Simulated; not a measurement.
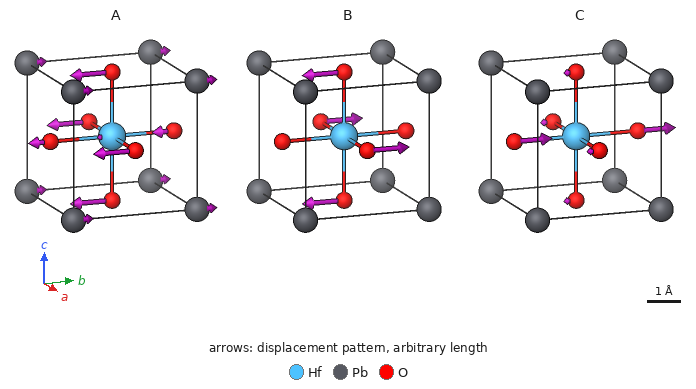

Three optical modes of crystalline HfPbO3 at the zone centre, in no order (one member of each degenerate set). The purple arrows give the relative displacements of the atoms. A ball-and-stick model of the cell of the calculation, seen slightly off an axis. Only the shorter bonds are drawn.

Computed with an electronic-structure code, DFT PBEsol, scalar-relativistic, plane waves, PAW. Settings: plane-wave cutoff 420 eV; k-point mesh 8 × 8 × 8; occupations fixed; no spin polarisation.

Frequencies are those without the non-analytic (LO–TO) term.

**Rank the modes by frequency, softest first.**

A (119i cm⁻¹), B (109 cm⁻¹), C (569 cm⁻¹). A, T₁u: All motion is along b; the kinetic energy is shared as O 62 %, Pb 33 %, Hf 5 %. B, T₂u: The Hf and Pb atoms stay at rest; all motion is along b; atoms of one kind move against one another, with no net shift of their sublattice. C, T₁u: The Hf and Pb atoms hardly move; all motion is along b; it stretches short Hf–O bonds (2.06 Å); the kinetic energy is shared as O 98 %, Hf 2 %.

Time and hardware: the PBEsol phonon run behind this took 5.6 min on 2 threads of Arm Neoverse N1, with a peak memory of 2 GiB. The command was `dft run input.yaml --threads 2 --pin off --max-ram 7168MiB --backend cpu --events-out ev --progress --plain --runs-dir out`. The host was shared, so the time is rough. The program was a development build.
